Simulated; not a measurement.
A series of calculations on Ga$_{6}$AsP$_{4}$

Part 1: Relaxation

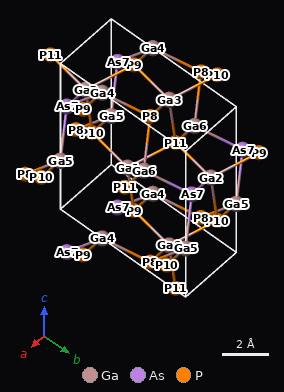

Starting structure of a defect cell of composition Ga$_{6}$AsP$_{4}$. The picture is a ball-and-stick view of the cell of the calculation, seen slightly off an axis.

Case: As after trading places with the vacancy, charge +0, atoms relaxed.

These are results of DFT PBE, scalar-relativistic, plane waves, PAW, not measurements.

Input file:
```yaml
crystal:
  lattice:
    - [0.0, 0.0, 6.3938253771]
    - [-5.8216462079, -3.3611290053, 0.0]
    - [5.8216462079, -3.3611290053, 0.0]
  atoms:
    - { symbol: Ga, position: [0.4999503391, 0.3333333333, 0.3333333333] }
    - { symbol: Ga, position: [0.4999503391, 1.0, 0.6666666667] }
    - { symbol: Ga, position: [0.4999503391, 0.6666666667, 0.0] }
    - { symbol: Ga, position: [0.9999503391, 0.3333333333, 1.0] }
    - { symbol: Ga, position: [0.9999503391, 1.0, 0.3333333333] }
    - { symbol: Ga, position: [0.9999503391, 0.6666666667, 0.6666666667] }
    - { symbol: As, position: [0.8740496609, 0.0, 0.6666666667] }
    - { symbol: P, position: [0.8740496609, 0.6666666667, 0.0] }
    - { symbol: P, position: [0.3740496609, 0.3333333333, 1.0] }
    - { symbol: P, position: [0.3740496609, 1.0, 0.3333333333] }
    - { symbol: P, position: [0.3740496609, 0.6666666667, 0.6666666667] }
basis:
  ecutwfc: 420
  xc_grid: 2
kpoints:
  mp_grid: { grid: [2, 3, 3], shift: [0.5, 0.0, 0.0] }
hamiltonian:
  xc: pbe
scf:
  occupations: { method: gaussian, width: 0.02 }
output:
  forces: true
  stress: false
  eigenvalues: true
  write_density: true
  write_potential: true
  elf: true
  volumetric_format: npy
relax:
  adjacent_minimum: "off"
  f_tol: 0.02
  max_steps: 60
```

Launched with:
```bash
dft run input.yaml --threads 4 --pin off --max-ram 8192MiB --backend cpu --events-out ev --progress --plain --runs-dir out
```

### Where does the relaxation end?

The largest moves, 0.35 Å, are those of Ga4, Ga5 and Ga6. Ga4 goes roughly along [0 1 3]. By element the largest moves are Ga 0.35 Å, As 0.07 Å, P 0.07 Å. The lattice vectors keep their values. Some distances before and after: Ga4–As7 2.381 → 2.574 Å, Ga4–P8 2.381 → 2.477 Å, Ga4–P9 2.392 → 2.484 Å, Ga2–As7 2.392 → 2.464 Å. Among the angles between lasting bonds that change: Ga1–P10–Ga5 109.8° → 99.3°, As7–Ga6–P11 109.8° → 99.8°, As7–Ga6–P8 109.2° → 100.4°. Over 6 accepted moves (7 points after the start) the energy falls by 0.551 eV per cell of the calculation. Largest force component: 1.1 eV/Å at the start, 0.0098 eV/Å at the end. The line search rejected the trial step at point 5 of the run, counted from 0. Cost: 19 s on 4 threads of Intel(R) Xeon(R) 6975P-C (Granite Rapids), on a shared host, peak memory 0.74 GiB.

Step by step:

| step | E − E(0), meV/atom | largest force component, eV/Å | note |
| --- | --- | --- | --- |
| 0 | 0.00 | 1.0945 |  |
| 1 | -36.12 | 0.4750 |  |
| 2 | -47.45 | 0.1801 |  |
| 3 | -48.96 | 0.1290 |  |
| 4 | -49.70 | 0.0999 |  |
| 5 | -49.37 | 0.1652 | rejected |
| 6 | -50.09 | 0.0234 |  |
| 7 | -50.10 | 0.0098 |  |

After the run, drawn alike:

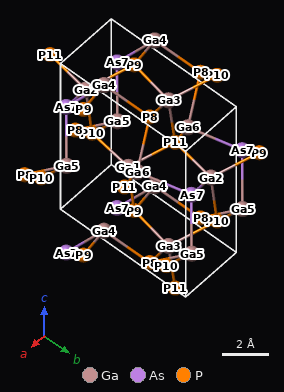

Limits of the set-up: the k-point mesh is coarse for a cell with partly filled bands; the periodic images lie only 6.4 Å apart, so the values are limited by the cell's size.

Part 2: Relaxation

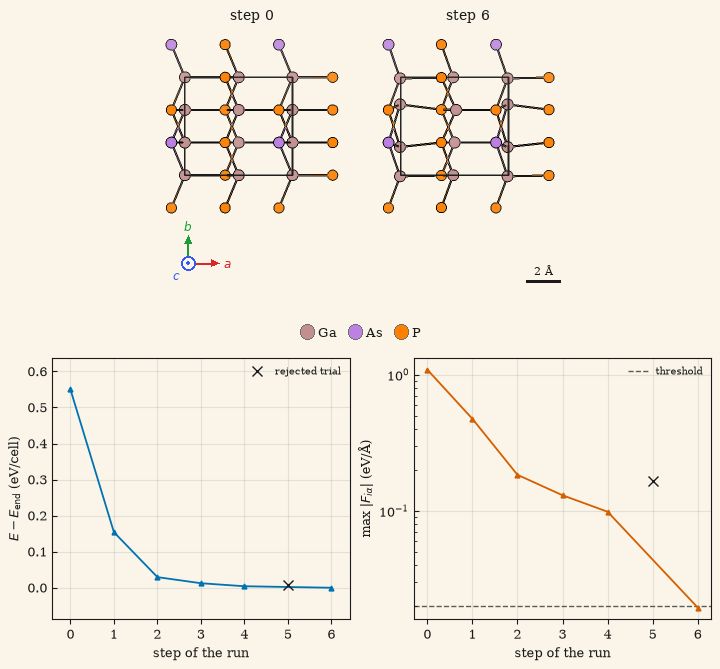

First and last geometry of a relaxation of a defect cell of composition Ga6AsP4, with the history of the run. Style: ball-and-stick. Shown: the cell of the calculation, along the c axis.

Case: As on a P site beside a P vacancy, charge +0, atoms relaxed.

Level of theory: DFT PBE, scalar-relativistic, plane waves, PAW.

Input
```yaml
crystal:
  lattice:
    - [0.0, 0.0, 6.3938253771]
    - [-5.8216462079, -3.3611290053, 0.0]
    - [5.8216462079, -3.3611290053, 0.0]
  atoms:
    - { symbol: Ga, position: [0.4999503391, 0.3333333333, 0.3333333333] }
    - { symbol: Ga, position: [0.4999503391, 1.0, 0.6666666667] }
    - { symbol: Ga, position: [0.4999503391, 0.6666666667, 0.0] }
    - { symbol: Ga, position: [0.9999503391, 0.3333333333, 1.0] }
    - { symbol: Ga, position: [0.9999503391, 1.0, 0.3333333333] }
    - { symbol: Ga, position: [0.9999503391, 0.6666666667, 0.6666666667] }
    - { symbol: As, position: [0.8740496609, 0.3333333333, 0.3333333333], spin: 1.0 }
    - { symbol: P, position: [0.8740496609, 0.6666666667, 0.0] }
    - { symbol: P, position: [0.3740496609, 0.3333333333, 1.0] }
    - { symbol: P, position: [0.3740496609, 1.0, 0.3333333333] }
    - { symbol: P, position: [0.3740496609, 0.6666666667, 0.6666666667] }
basis:
  ecutwfc: 420
  xc_grid: 2
kpoints:
  mp_grid: { grid: [2, 3, 3], shift: [0.5, 0.0, 0.0] }
hamiltonian:
  xc: pbe
scf:
  occupations: { method: gaussian, width: 0.02 }
output:
  forces: true
  stress: false
  eigenvalues: true
  populations: true
  write_density: true
  write_potential: true
  elf: true
  volumetric_format: npy
magnetization:
  spin_polarized: true
relax:
  adjacent_minimum: "off"
  f_tol: 0.02
  max_steps: 60
```

Run as
```bash
dft run input.yaml --threads 4 --pin off --max-ram 8192MiB --backend cpu --events-out ev --progress --plain --runs-dir out
```

### What do the curves and the structures tell?

It converged. The energy falls by 0.550 eV per cell of the calculation in 5 accepted moves (6 points after the start). Largest force component: 1.1 eV/Å at the start, 0.02 eV/Å at the end. The line search rejected the trial step at point 5 of the run, counted from 0. The largest moves, 0.35 Å, are those of Ga4, Ga5 and Ga6. Ga6 goes roughly along [0 3 1]. Largest moves by element: Ga 0.35 Å, As 0.07 Å, P 0.06 Å. The cell stays as it was. Near-neighbour distances that change, for instance: Ga4–As7 2.381 → 2.574 Å, Ga4–P8 2.381 → 2.476 Å, Ga4–P9 2.392 → 2.482 Å, Ga1–As7 2.392 → 2.464 Å. Bond angles that change, for instance: Ga2–P10–Ga5 109.8° → 99.6°, As7–Ga5–P10 109.8° → 99.9°, As7–Ga5–P8 109.2° → 100.4°.

Limits of the set-up: the k-point mesh is coarse for a cell with partly filled bands; the periodic images lie only 6.4 Å apart, so the values are limited by the cell's size.

Part 3: Path

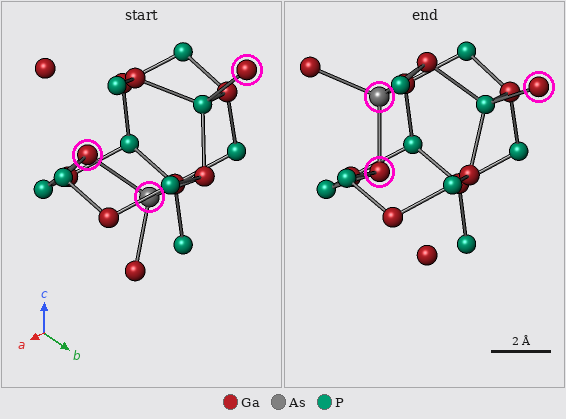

The two relaxed end points of a path for a defect cell of composition Ga₆AsP₄ (11 atoms in the cell). The picture is a ball-and-stick view of the atoms within 4.9 Å of the middle of the path, seen slightly off an axis. The atoms that move most are ringed. Bonds to atoms that aren't drawn are left out.

Computed with an electronic-structure code, DFT PBE, scalar-relativistic, plane waves, PAW.

The input:
```yaml
crystal:
  lattice:
    - [0.0, 0.0, 6.3938253771]
    - [-5.8216462079, -3.3611290053, 0.0]
    - [5.8216462079, -3.3611290053, 0.0]
  atoms:
    - { symbol: Ga, position: [0.4993750342, 0.3333333333, 0.3333333333] }
    - { symbol: Ga, position: [0.485695868, 1.0, 0.6666666667] }
    - { symbol: Ga, position: [0.5126296471, 0.6666666667, 0.0] }
    - { symbol: Ga, position: [0.9916947918, 0.2881247827, 0.9436764387] }
    - { symbol: Ga, position: [0.9916947918, 0.9888849893, 0.378541884] }
    - { symbol: Ga, position: [0.9916947918, 0.722990228, 0.6777816773] }
    - { symbol: As, position: [0.8847186247, 0.3333333333, 0.3333333333] }
    - { symbol: P, position: [0.8836327568, 0.6666666667, 0.0] }
    - { symbol: P, position: [0.3762713443, 0.3339223621, 0.9974938806] }
    - { symbol: P, position: [0.3762713443, 0.9969048518, 0.3327443045] }
    - { symbol: P, position: [0.3762713443, 0.669172786, 0.6697618148] }
basis:
  ecutwfc: 420
  xc_grid: 2
kpoints:
  mp_grid: { grid: [2, 3, 3], shift: [0.5, 0.0, 0.0] }
hamiltonian:
  xc: pbe
scf:
  occupations: { method: gaussian, width: 0.02 }
output:
  forces: true
neb:
  images: 5
  f_tol: 0.05
  max_iterations: 70
  order_check: false
  final_atoms:
    - { symbol: Ga, position: [0.4839727885, 0.3333333333, 0.3333333333] }
    - { symbol: Ga, position: [0.499501149, 1.0, 0.6666666667] }
    - { symbol: Ga, position: [0.5135428677, 0.6666666667, 0.0] }
    - { symbol: Ga, position: [0.9915412939, 0.3442084501, 1.056736179] }
    - { symbol: Ga, position: [0.9915412939, 1.0458610622, 0.3224582165] }
    - { symbol: Ga, position: [0.9915412939, 0.6099304877, 0.6208056045] }
    - { symbol: As, position: [0.8848209868, 0.0, 0.6666666667] }
    - { symbol: P, position: [0.8846691151, 0.6666666667, 0.0] }
    - { symbol: P, position: [0.3762731834, 0.3366150332, 1.0024866253] }
    - { symbol: P, position: [0.3762731834, 0.9992049255, 0.3300516335] }
    - { symbol: P, position: [0.3762731834, 0.6641800414, 0.6674617412] }
```

Launched with:
```bash
dft run input.yaml --threads 4 --pin off --max-ram 8192MiB --backend cpu --events-out ev --progress --plain --runs-dir out
```

Q: Predict the minimum-energy path and its barrier.

A: The barrier is about 1.35 eV in both directions, with image 3 at the top; the ends have the same energy. The As atom travels furthest, 3.88 Å from end to end, along [0 −1 1], on a path that bends up to 0.69 Å away from the straight line. At the highest image its nearest neighbour (Ga) is 2.42 Å away, against 2.46 Å at the start, and the surrounding atoms stand up to 0.69 Å off the mean of their end positions. The band is converged.

Energies of the converged images:

```
image  path (Å)  E (eV)
    0      0.00   0.000
    1      0.76   0.202
    2      1.52   1.013
    3      2.28   1.354
    4      3.25   1.049
    5      4.22   0.497
    6      5.19   0.000
```

The geometry at the top of the path:

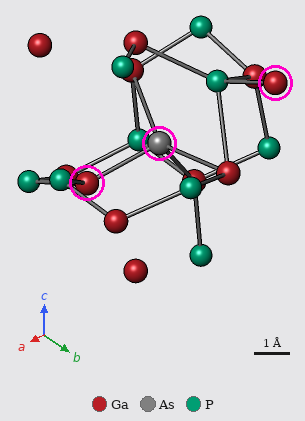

Limits of the set-up: the k-point mesh is coarse for a cell with partly filled bands; the periodic images lie only 6.4 Å apart, so the values are limited by the cell's size.

The run took 5.3 min on 4 threads of Intel(R) Xeon(R) 6975P-C (Granite Rapids) (shared host), peak memory 1.5 GiB.
